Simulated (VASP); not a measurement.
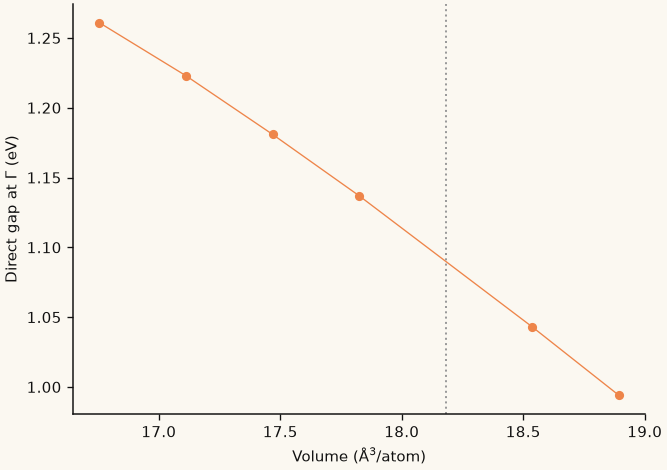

Direct gap at Γ. One run is left out (dotted line).

System: Bi$_{2}$SO$_{2}$, space group Pnnm (No. 58), 10 atoms in the cell. The cell is scaled at fixed shape and fractional positions. At 17.82 Å³/atom, a = 3.88 Å, b = 11.96 Å, c = 3.84 Å, α = 90.00°, β = 90.00°, γ = 90.00°. VASP; PBEsol, VASP PAW PBE potentials, release 64 (Bi_d, S, O), no spin polarisation, no spin-orbit coupling, 7×3×7 k mesh, 520 eV cutoff, Fermi-Dirac smearing of 0.05 eV.

| volume | Γ (eV) |
| --- | --- |
| 16.76 Å³/atom | 1.26 |
| 17.11 Å³/atom | 1.22 |
| 17.47 Å³/atom | 1.18 |
| 17.82 Å³/atom | 1.14 |
| 18.54 Å³/atom | 1.04 |
| 18.89 Å³/atom | 0.99 |

What does the missing run, at 18.18 Å³/atom, give?

Answer. A fit through the other points against the logarithm of the volume gives 1.09 eV at Γ (a straight line). The run itself gives 1.09 eV, within 0.01 eV of the estimate.

The smallest gap over all k points computed is 0.80, 0.80, 0.80, 0.79, 0.78, 0.74 and 0.68 eV in turn; it lies up to 0.46 eV under the lowest value plotted. The PAW data sets were made with another functional. The cell comes from a database of computed structures, and whether it is the stable form of this composition wasn't checked. Spin-orbit coupling is left out, which matters for Bi. A mesh with an odd division misses points of the zone boundary, where a smaller gap can lie.

Wall times with 10 atoms in the input: PBEsol equation of state (6 runs), 64 s to 1.7 min each; PBEsol single point, 82 s. They ran on 4 MPI ranks of Intel Xeon 6975P-C (Granite Rapids). Launch command: `mpirun -np 4 vasp_std > vasp.out`. The times give a sense of scale, and aren't a controlled comparison. The hosts were shared with other jobs, which can slow a run.
